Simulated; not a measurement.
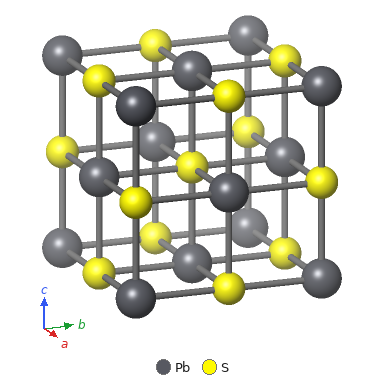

System: PbS, space group Fm-3m (No. 225). The picture shows the conventional cell.

Starting cell:
```
Pb S
1.0
     0.00000    2.96500    2.96500
     2.96500    0.00000    2.96500
     2.96500    2.96500    0.00000
Pb S
1 1
Direct
  0.00000 0.00000 0.00000
  0.50000 0.50000 0.50000
```

Computed with an electronic-structure code: periodic Kohn-Sham DFT of a crystal at fixed atoms, scaled to the stated factor times the given cell; pressure positive in compression, energy less spherical unpolarised free atoms. Level: LDA, no spin-orbit coupling.

| setting | value |
| --- | --- |
| method | all-electron LAPW |
| relativity | scalar |
| k mesh | 7×7×7 |
| occupations | Fermi–Dirac |
| smearing width | 0.01 eV |
| basis error target | 0.25 (meV/atom) |
| nucleus | Gaussian |

V(given) is 26.07 Å³/atom.

Describe the result: the energy less free atoms and pressure against V/V(given). The V/V(given) takes the values 0.94, 0.96, 0.98, 0.99, 1.00, 1.01, 1.02, 1.04, 1.06.

A third-order Birch–Murnaghan fit gives V0 = 24.93 Å³/atom, B0 = 64.3 GPa and B′ = 4.3. The energy less free atoms is −4.9976 eV/atom at V/V(given) 0.94 and −4.9503 eV/atom at 1.06; the lowest computed point is at V/V(given) 0.96 (−4.9991 eV/atom), and no other minimum shows. The pressure falls from 1.176 GPa at V/V(given) 0.94 to −5.315 GPa at 1.06, and changes sign near 0.96.

```tsv
V/V(given)	energy less free atoms (eV/atom)	pressure (GPa)
0.94	-4.9976	1.176
0.96	-4.9991	-0.223
0.98	-4.9963	-1.477
0.99	-4.9934	-2.054
1.00	-4.9896	-2.601
1.01	-4.9850	-3.118
1.02	-4.9795	-3.607
1.04	-4.9663	-4.509
1.06	-4.9503	-5.315
```

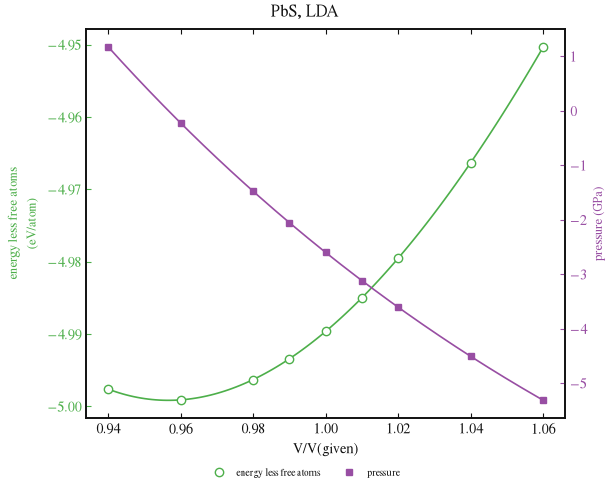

Keep in mind: no spin-orbit coupling on heavy atoms; small gap, it may come from the mesh.

Run times: 9 timed runs behind this (inputs of 2 atoms) took 5.1 to 12 s of wall time each (median 5.2 s), on one thread of Intel Xeon 6975P-C (Granite Rapids). Launch command: `dft run input.yaml --threads 1 --pin off --max-ram 3072MiB --backend cpu --events-out ev --progress --plain --runs-dir out`. The hosts were shared, and the program was a development build.
